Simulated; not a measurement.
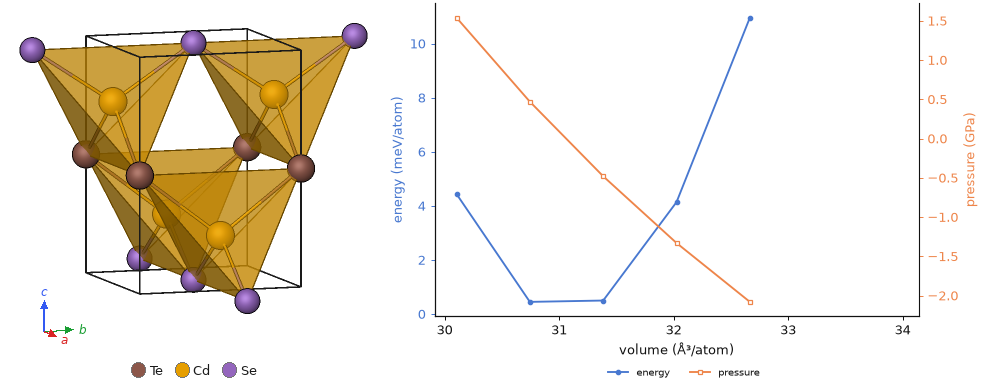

The picture above shows the energy and pressure against volume for Cd₂TeSe, space group P-4m2 (No. 115). The conventional cell is drawn beside the plot.

Structure:
```yaml
crystal:
  lattice:
    - [4.49985, 0.00000, 0.00000]
    - [0.00000, 4.49985, 0.00000]
    - [0.00000, 0.00000, 6.32643]
  atoms:
    - { symbol: Te, position: [0.00000, 0.00000, 0.50000] }
    - { symbol: Cd, position: [0.00000, 0.50000, 0.23232] }
    - { symbol: Cd, position: [0.50000, 0.00000, 0.76768] }
    - { symbol: Se, position: [0.50000, 0.50000, 0.00000] }
```

How it was computed, with an electronic-structure code: plane-wave DFT, no spin polarisation; energies at scaled volumes of the given cell, shape and fractions fixed, counted from the fit's minimum, third-order Birch-Murnaghan fit. Level: PBEsol.

k mesh 6×6×4; occupations Fermi–Dirac; smearing width 0.05 eV; potentials built-in PAW; wave cutoff 420 eV; density cutoff 1680 eV.

The points at volume 33.31 Å³/atom and 33.95 Å³/atom are left out of the plot. What values does the calculation give there?

| volume (Å³/atom) | energy (meV/atom) | pressure (GPa) |
| --- | --- | --- |
| 33.31 | 20.62 | −2.74 |
| 33.95 | 32.78 | −3.33 |

Note: the atomic fractions, and in a volume scan the shape, are frozen while scaling, which makes layered, chain and framework solids too stiff.

A run of the PBEsol equation of state behind this (4 atoms in its input) took 64 s of wall time on one thread of Intel Xeon at 2.3 GHz. The host was shared, and the program was a development build.
